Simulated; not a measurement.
**Bi₂O₃: band-structure calculation**

Bi₂O₃ (P-3m1, 5 atoms in the cell), computed with DFT, r2SCAN, plane waves, PAW, no spin polarisation.

The structure derives from a Materials Project entry. The geometry comes from this level: r2scan-rvv10 (a point of a series of strains).

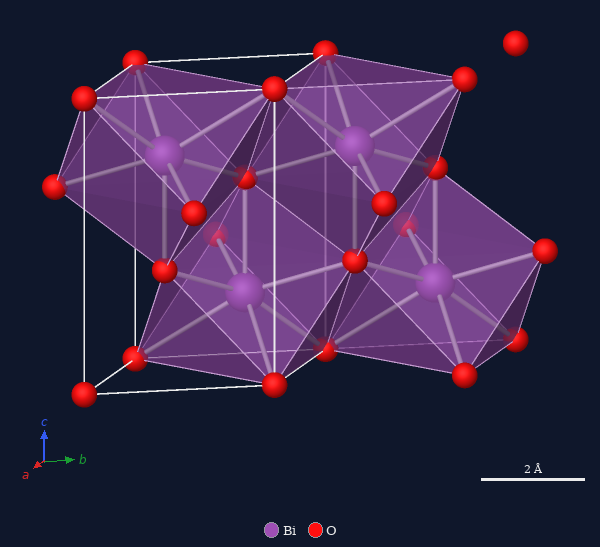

Figure 1. The input geometry (polyhedral view of the cell of the calculation, repeated 1 × 2 × 1, seen slightly off an axis; polyhedra are completed across the faces of the cell).

Key numbers

```json
{"quantity": "outcome", "value": "converged"}
{"quantity": "space group (tolerance 0.01 Å)", "value": "P-3m1 (164)"}
{"quantity": "electrons treated", "value": "48"}
{"quantity": "free energy", "value": "−26525.9579 eV"}
{"quantity": "Fermi energy", "value": "11.301 eV"}
{"quantity": "gap on the k-point mesh", "value": "1.48 eV"}
{"quantity": "pressure", "value": "1.48 GPa"}
{"quantity": "largest force (length of the vector)", "value": "0.015 eV/Å"}
{"quantity": "hardware", "value": "4 threads of Arm Neoverse V1, 24 GiB of memory available, shared host"}
{"quantity": "wall time", "value": "7 s (CPU time 27 s)"}
{"quantity": "peak memory", "value": "0.62 GiB"}
```

Remarks

Spin–orbit coupling is left out, which matters for Bi.

Input file
```yaml
crystal:
  lattice:
    - [3.8511139901, 0.0, 0.0]
    - [-1.9255569951, 3.3351625482, 0.0]
    - [0.0, 0.0, 5.8954446504]
  atoms:
    - { symbol: Bi, position: [0.6666666667, 0.3333333333, 0.7567171528] }
    - { symbol: Bi, position: [0.3333333333, 0.6666666667, 0.2432828472] }
    - { symbol: O, position: [0.6666666667, 0.3333333333, 0.3685010171] }
    - { symbol: O, position: [0.3333333333, 0.6666666667, 0.6314989829] }
    - { symbol: O, position: [0.0, 0.0, 0.0] }
kpoints:
  mp_grid: { grid: [12, 12, 4] }
  band_path:
    path:
      - [0.0, 0.0, 0.0]
      - [0.5, 0.0, 0.0]
      - [0.3333333333, 0.3333333333, 0.0]
      - [0.0, 0.0, 0.5]
      - [0.5, 0.0, 0.5]
      - [0.3333333333, 0.3333333333, 0.5]
      - [0.0, 0.5, 0.0]
      - [0.0, 0.5, 0.5]
    npoints: 1
hamiltonian:
  xc: r2scan
scf:
  occupations: { method: fixed }
  n_extra_bands: 5
output:
  forces: true
  stress: true
  eigenvalues: true
  write_density: true
  write_potential: true
  elf: true
  volumetric_format: npy
```

Launch command:
```bash
dft run input.yaml --threads 4 --pin off --max-ram 4608MiB --backend cpu --events-out ev --progress --plain --runs-dir out
```

What the program printed
```
scf.n_extra_bands = 5 over 24 filled bands (N_el = 48.0): the run solves 29 bands
Engine: dft, aarch64-unknown-linux-gnu
Pseudopotentials: kind: paw
Pseudopotential: Bi, paw, valence charge 15, recommended cutoff 500 eV (meta_gga), Bi.paw
Pseudopotential: O, paw, valence charge 6, recommended cutoff 500 eV (meta_gga), O.paw
Functional definition: r2SCAN
  parameter k0 = 0.174
  parameter k1 = 0.065
  parameter a1 = 4.9479
  exchange = r2scan_x(k0 = k0, k1 = k1, a1 = a1)
  correlation = r2scan_c
Crystal: 5 atoms, lattice volume = 75.722 Å³
Basis set: ecut = 500 eV, 1911 PW (Γ), exchange–correlation on 120×120×180 points (64 copies of the dense FFT grid, shifted against one another)
Bands: 29, of which v1, the nominal top of the filled ones, is band 24 counted from 1 (23 counted from 0)
Symmetry: 12 space group operations
Space group: P-3m1 (ITA 164), of the structure as read, at distance tolerance 4.2e-5 Å
k-points: 69 of 576
Non-local potential: Bi, projectors of the file, l = 0: 2, l = 1: 2, l = 2: 2, l = 3: 2
Non-local potential: O, projectors of the file, l = 0: 2, l = 1: 2, l = 2: 1
PAW form: soft (Blöchl's): semilocal exchange-correlation on the pseudo side does not see the compensation charge
PAW frozen core: Bi, regenerated for the run's functional (the file was generated under x = pbe(κ = 0.804, μ = 0.2195149727645171), c = pbe(β = 0.06672455060314922))
PAW frozen core: O, regenerated for the run's functional (the file was generated under x = pbe(κ = 0.804, μ = 0.2195149727645171), c = pbe(β = 0.06672455060314922))
PAW one-centre angular grid: Bi, 590 points (default); XC on 160 Gauss nodes
PAW one-centre angular grid: O, 302 points (default); XC on 160 Gauss nodes
Initial density: superposition of atomic densities (neutral atoms: chi_scale 0, normalization atom), corrected by the library's trained network
Initial wavefunctions: pseudopotential atomic-orbital guess
Functional: x = r2scan, c = r2scan; τ floored in thin density (d = 2e-4 eV/Å³)
SCF iter   1: F=—  HF=-26525.880953 eV  |F-HF|=—  |Δ(HF+E_count)|=         —  Δρ=1.14e-2  dr2=1.19e-1  dr2_τ=1.55e-1  ethr=1.77e-3  ⟨swp⟩=5.0  Hψ=7273  notcnv=0  defer=196
preconditioner: auto → Resta (q_TF=auto, 2.529 Å⁻¹)  ε∞=3.5  [insulator: Δε(μ)=1.589 eV  Ē_g=18.724 eV  n_scr=22 (ndim 8)  ℏωp=29.6 eV  f_vac=0.029  ε∞_Penn≈3.5]
SCF iter   2: F=—  HF=-26525.958803 eV  |F-HF|=—  |Δ(HF+E_count)|=   7.79e-2  Δρ=6.82e-3  dr2=1.86e-2  dr2_τ=5.00e-3  ethr=2.48e-4  ⟨swp⟩=2.0  Hψ=3528  notcnv=0  defer=199
SCF iter   3: F=—  HF=-26525.958584 eV  |F-HF|=—  |Δ(HF+E_count)|=   2.19e-4  Δρ=3.50e-3  dr2=7.73e-3  dr2_τ=8.99e-4  ethr=3.87e-5  ⟨swp⟩=2.0  Hψ=2904  notcnv=0  defer=201
SCF iter   4: F=—  HF=-26525.957904 eV  |F-HF|=—  |Δ(HF+E_count)|=   6.80e-4  Δρ=1.23e-3  dr2=8.64e-4  dr2_τ=1.61e-4  ethr=1.61e-5  ⟨swp⟩=2.0  Hψ=2340  notcnv=0  defer=201
SCF iter   5: F=—  HF=-26525.957902 eV  |F-HF|=—  |Δ(HF+E_count)|=   1.76e-6  Δρ=2.64e-4  dr2=2.39e-5  dr2_τ=4.13e-6  ethr=1.80e-6  ⟨swp⟩=2.1  Hψ=2743  notcnv=0  defer=200
SCF iter   6: F=—  HF=-26525.957932 eV  |F-HF|=—  |Δ(HF+E_count)|=   2.98e-5  Δρ=8.20e-5  dr2=4.83e-6  dr2_τ=3.84e-7  ethr=4.98e-8  ⟨swp⟩=2.0  Hψ=2737  notcnv=0  defer=71
SCF iter   7: F=—  HF=-26525.957932 eV  |F-HF|=—  |Δ(HF+E_count)|=   4.44e-7  Δρ=1.42e-5  dr2=1.59e-7  dr2_τ=1.23e-8  ethr=1.01e-8  ⟨swp⟩=2.0  Hψ=2893  notcnv=0  defer=71
SCF iter   8: F=-26525.957932 eV  HF=-26525.957932 eV  |F-HF|=2.35e-9  |Δ(HF+E_count)|=   1.40e-8  Δρ=3.07e-6  dr2=8.06e-9  dr2_τ=2.22e-10  ethr=2.08e-10  ⟨swp⟩=15.4  Hψ=16851  notcnv=0
SCF 1 converged in 8 iterations: F = -26525.957932 eV  dr2 = 8.06e-9
  greatest PAW one-centre occupation: 0.990 electrons in one spin orbital (limit 2), on the Bi atom at site 1 (counted from 0), in its partial waves of l = 2
```

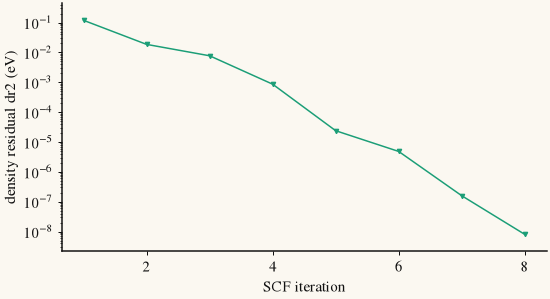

Figure 2. Convergence of the self-consistent field: density residual dr2 against the SCF iteration. The residual falls at every step.

```
NSCF: frozen V_eff on 8 k-points
SCF converged after 8 iterations
Free energy (F): -26525.957932 eV
Harris-Foulkes:  -26525.957932 eV  (|F-HF|=2.35e-9)
Internal energy: -26525.957932 eV  (E = F + TS)
E sigma→0 (E₀):  -26525.957932 eV
Fermi energy:    11.301302 eV
--- Per-component energies (eV) ---
  E_band       = -133.424214
  E_kinetic    = 1128.755013
  E_local      = -3502.656721  (includes V_loc(G=0)·N_el)
  E_nonlocal   = 1274.129391
  E_hartree    = 1129.532562
  E_xc         = -505.989678
  E_vxc        = -634.447011  (∫ρ·V_xc dr)
  E_paw        = -21854.806875  (= ΣΔE_a)
  E_vpaw       = -699.792142  (= ΣTr[D̂ρ^β])
  E_aug_tail   = 0.002087  (compensation charges beyond the density's cutoff)
  E_vtau       = 41.520296  (kinetic-family band-sum trace: ∫τ·v_τ [+ j·A + Jᵃ·Aᵃ] dr)
  E_ewald      = -4196.578983
  E_core_change = 1.655272  (= ΣΔE_core)
  E_smearing   = -0.000000  (= −TS)
  E_closure    = 0.000000  (closes the sum)
  Σ components = -26525.957932   (vs F -26525.957932, Δ=0.00e0)
--- Forces (eV/Å), atoms counted from 1 ---
  atom   1  Bi    -0.00000000    -0.00000000    -0.01484309
  atom   2  Bi    -0.00000000     0.00000000     0.01484309
  atom   3  O     -0.00000000     0.00000000    -0.00139335
  atom   4  O      0.00000000     0.00000000     0.00139335
  atom   5  O      0.00000000    -0.00000000     0.00000000
  max |Σ_I F_I| component: 7.40e-17 eV/Å
--- Stress (GPa, compression-positive) ---
        1.484510       0.000000       0.000000
        0.000000       1.484510       0.000000
        0.000000       0.000000       1.470241
  P = ⅓ Tr σ = 1.4798 GPa (14.798 kbar)
--- Band table (eV; the first three rows and the last of 69) ---
  k-point 0: bands = ["-12.3055", "-12.1349", "-12.1315", "-12.1315", "-12.1271", "-12.1271", "-12.1042", "-12.1042", "-12.0359", "-12.0359", "-9.1314", "-7.0452", "-6.5091", "1.2013", "3.1035", "6.4990", "7.0485", "7.0485", "8.4141", "8.4141", "8.9945", "8.9945", "9.0686", "10.8718", "13.8457", "15.9094", "15.9094", "16.3244", "16.3244"]
  k-point 1: bands = ["-12.2976", "-12.1412", "-12.1412", "-12.1367", "-12.1298", "-12.1298", "-12.0869", "-12.0869", "-12.0408", "-12.0408", "-9.0692", "-7.2741", "-6.3903", "1.2989", "3.0796", "6.6078", "7.0725", "7.0725", "8.3916", "8.3916", "9.0170", "9.0170", "9.2787", "10.7967", "13.3905", "15.1111", "15.1111", "16.6457", "17.2509"]
  k-point 2: bands = ["-12.2891", "-12.1433", "-12.1433", "-12.1390", "-12.1371", "-12.1371", "-12.0658", "-12.0658", "-12.0525", "-12.0525", "-8.9968", "-7.4678", "-6.3163", "1.4009", "3.0439", "6.7512", "7.0975", "7.0975", "8.3679", "8.3679", "9.0408", "9.0408", "9.6198", "10.4932", "13.0331", "14.7290", "14.7290", "16.2092", "17.7733"]
  k-point 68: bands = ["-12.3071", "-12.3071", "-12.1302", "-12.1234", "-12.1234", "-12.0991", "-12.0931", "-12.0779", "-12.0438", "-12.0438", "-7.4757", "-7.4757", "-6.1752", "0.5809", "0.5809", "4.8698", "7.3885", "7.4494", "7.4494", "7.9481", "7.9481", "9.2931", "10.5067", "10.5067", "15.3340", "15.4644", "15.4644", "17.1699", "17.3182"]
```

File bands.tsv
```
# k_distance	band_0	band_1	band_2	band_3	band_4	band_5	band_6	band_7	band_8	band_9	band_10	band_11	band_12	band_13	band_14	band_15	band_16	band_17	band_18	band_19	band_20	band_21	band_22	band_23	band_24	band_25	band_26	band_27	band_28
# fermi_ev = 11.301302
# lock_threshold_ev = 1e-6
# [0, 0, 0] at k_distance = 0.000000
# [0.5, 0, 0] at k_distance = 0.941961
# [0.3333333333, 0.3333333333, 0] at k_distance = 1.485802
# [0, 0, 0.5] at k_distance = 2.697008
# [0.5, 0, 0.5] at k_distance = 3.638969
# [0.3333333333, 0.3333333333, 0.5] at k_distance = 4.182810
# [0, 0.5, 0] at k_distance = 4.944210
# [0, 0.5, 0.5] at k_distance = 5.477095
# levels_relative_to = fermi_ev
# free_energy_ev = -26525.957932
# largest_residual_norms_ev = 2.447e-4 2.771e-4 1.173e-3 1.267e-3 1.158e-3 1.175e-3 1.053e-3 1.042e-3 1.477e-3 1.156e-3 1.211e-3 7.349e-4 7.870e-4 1.180e-3 1.817e-3 1.174e-3 3.115e-3 2.296e-3 1.695e-3 2.016e-3 9.830e-4 2.190e-3 2.009e-3 2.745e-3 1.530e-3 2.013e-3 2.117e-3 1.376e-3 2.393e-3
0.000000	-23.606850	-23.436249	-23.432791	-23.432791	-23.428392	-23.428392	-23.405486	-23.405486	-23.337189	-23.337189	-20.432684	-18.346492	-17.810413	-10.100022	-8.197768	-4.802291	-4.252794	-4.252794	-2.887199	-2.887199	-2.306844	-2.306844	-2.232674	-0.429461	2.544413	4.608075	4.608075	5.023052	5.023052
0.941961	-23.683708	-23.572137	-23.451830	-23.437891	-23.408648	-23.381196	-23.365899	-23.365501	-23.359965	-23.323365	-19.182042	-18.592750	-17.438385	-10.489251	-10.389805	-6.084012	-5.505068	-4.005028	-3.323124	-3.009128	-2.758654	-2.178433	-1.876201	0.000000	3.166645	4.649030	5.637531	5.734710	5.937304
1.485802	-23.613521	-23.613521	-23.489338	-23.407372	-23.403816	-23.403816	-23.377099	-23.366014	-23.366014	-23.328704	-18.772921	-18.772921	-17.484787	-10.514298	-10.514298	-6.008477	-5.337391	-5.337391	-4.801234	-2.096654	-2.096654	-1.501126	-0.765106	-0.765106	4.264519	4.602042	4.602042	5.899715	5.899715
2.697008	-23.590449	-23.444588	-23.444588	-23.440350	-23.438376	-23.438376	-23.367094	-23.367094	-23.353842	-23.353842	-20.298094	-18.769063	-17.617616	-9.900397	-8.257444	-4.550108	-4.203843	-4.203843	-2.933435	-2.933435	-2.260547	-2.260547	-1.681539	-0.808139	1.731772	3.427694	3.427694	4.907928	6.471977
3.638969	-23.644067	-23.613088	-23.459973	-23.432908	-23.399972	-23.380077	-23.360952	-23.359158	-23.348938	-23.341913	-19.201813	-18.522762	-17.515919	-11.221381	-9.815625	-5.272330	-5.106542	-4.121748	-3.933634	-3.751900	-1.816041	-1.689379	-1.639049	-0.440985	1.475761	4.681994	5.033918	5.887134	5.991680
4.182810	-23.608386	-23.608386	-23.431504	-23.424722	-23.424722	-23.400392	-23.394353	-23.379192	-23.345106	-23.345106	-18.776981	-18.776981	-17.476465	-10.720420	-10.720420	-6.431527	-3.912816	-3.851937	-3.851937	-3.353214	-3.353214	-2.008176	-0.794570	-0.794570	4.032733	4.163076	4.163076	5.868607	6.016910
4.944210	-23.683708	-23.572137	-23.451830	-23.437891	-23.408648	-23.381196	-23.365899	-23.365501	-23.359965	-23.323365	-19.182042	-18.592750	-17.438385	-10.489251	-10.389805	-6.084012	-5.505068	-4.005028	-3.323124	-3.009128	-2.758654	-2.178433	-1.876201	0.000000	3.166645	4.649030	5.637531	5.734710	5.937305
5.477095	-23.644067	-23.613088	-23.459973	-23.432908	-23.399972	-23.380077	-23.360952	-23.359158	-23.348938	-23.341913	-19.201813	-18.522762	-17.515919	-11.221381	-9.815625	-5.272330	-5.106542	-4.121748	-3.933634	-3.751900	-1.816041	-1.689379	-1.639049	-0.440985	1.475761	4.681994	5.033918	5.887134	5.991680
```

File rho_z.tsv
```
# z_ang	rho[e/angstrom^3]
# format = dft-planar-average/11
# lattice	3.851113990	0.000000000	0.000000000
# lattice	-1.925556995	3.335162548	0.000000000
# lattice	0.000000000	0.000000000	5.895444650
# sites	5
# site	83	1.925556995	1.111720849	4.461184090
# site	83	-0.000000000	2.223441699	1.434260560
# site	8	1.925556995	1.111720849	2.172477350
# site	8	-0.000000000	2.223441699	3.722967300
# site	8	0.000000000	0.000000000	0.000000000
0.000000	5.999322e-1
0.131010	5.737103e-1
0.262020	5.039354e-1
0.393030	4.199316e-1
0.524040	3.595586e-1
0.655049	3.575616e-1
0.786059	4.255972e-1
0.917069	5.447355e-1
1.048079	6.847977e-1
1.179089	8.181506e-1
1.310099	9.242902e-1
1.441109	9.886677e-1
1.572119	1.009495e0
1.703128	1.001086e0
1.834138	9.733620e-1
1.965148	9.190975e-1
2.096158	8.327721e-1
2.227168	7.236174e-1
2.358178	6.023528e-1
2.489188	4.709841e-1
2.620198	3.481252e-1
2.751208	2.612131e-1
2.882217	2.197591e-1
3.013227	2.197591e-1
3.144237	2.612131e-1
3.275247	3.481252e-1
3.406257	4.709841e-1
3.537267	6.023528e-1
3.668277	7.236174e-1
3.799287	8.327721e-1
3.930296	9.190975e-1
4.061306	9.733620e-1
4.192316	1.001086e0
4.323326	1.009495e0
4.454336	9.886677e-1
4.585346	9.242902e-1
4.716356	8.181506e-1
4.847366	6.847977e-1
4.978375	5.447355e-1
5.109385	4.255972e-1
5.240395	3.575616e-1
5.371405	3.595586e-1
5.502415	4.199316e-1
5.633425	5.039354e-1
5.764435	5.737103e-1
```

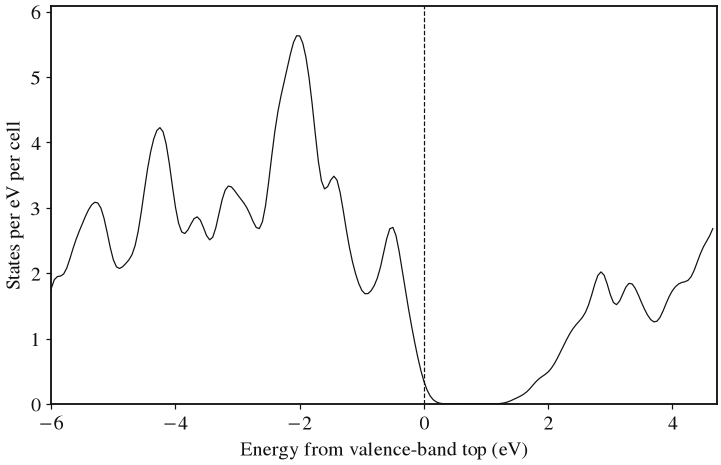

Figure 3. Density of states (the curve is built from the levels of the k mesh with Gaussians 0.3 eV wide, which also blur the band edges), with energies from the valence-band top. There is a gap of 1.48 eV on the k-point mesh. Small ripples come from the finite k-point mesh.

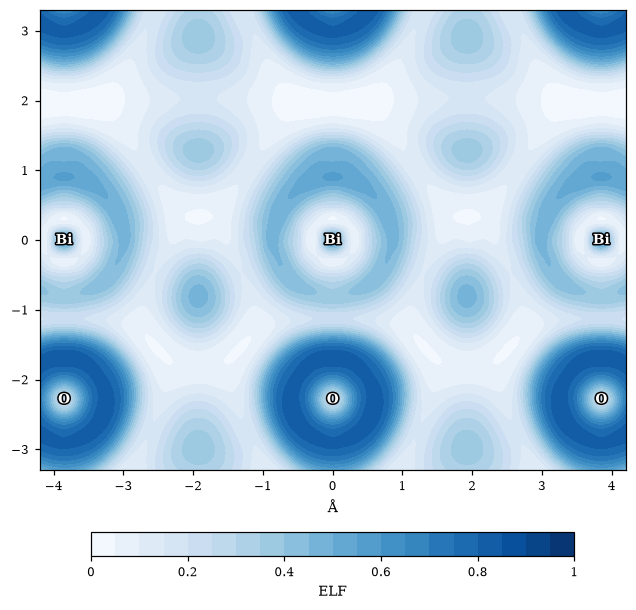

Figure 4. ELF on the (010) plane of the conventional cell. Bi–O (2.29 Å): the ELF peaks at about 0.85 in the valence shell of O, 0.6 Å from its nucleus, and drops to about 0.20 between the two atoms. The strong features right at Bi lie inside the PAW spheres (semicore, d or f shells) and say nothing about bonding. The plotted fields are those of the smooth pseudo-waves, so they aren't physical inside the PAW spheres.

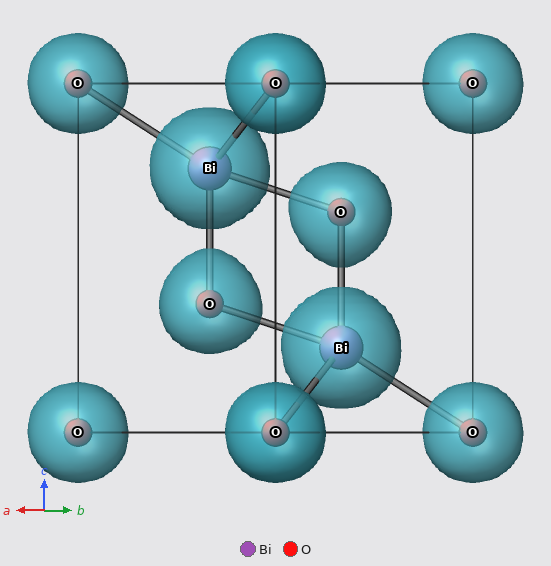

Figure 5. Isosurface of the valence electron density at 0.6 e/Å³ (cyan), seen along [110]. Sticks mark near contacts. The outline is the cell set on symmetry axes. At this value the density breaks into separate islands; it holds about 75 % of the electrons treated as valence (semicore included). It is pinched off along the Bi–O (2.29 Å), Bi–O (2.34 Å) and Bi–O (2.65 Å) contacts. On the grid the lowest density along these lines, outside the cores, is 0.5 e/Å³ (Bi–O, 2.29 Å), 0.44 e/Å³ (Bi–O, 2.34 Å) and 0.25 e/Å³ (Bi–O, 2.65 Å).
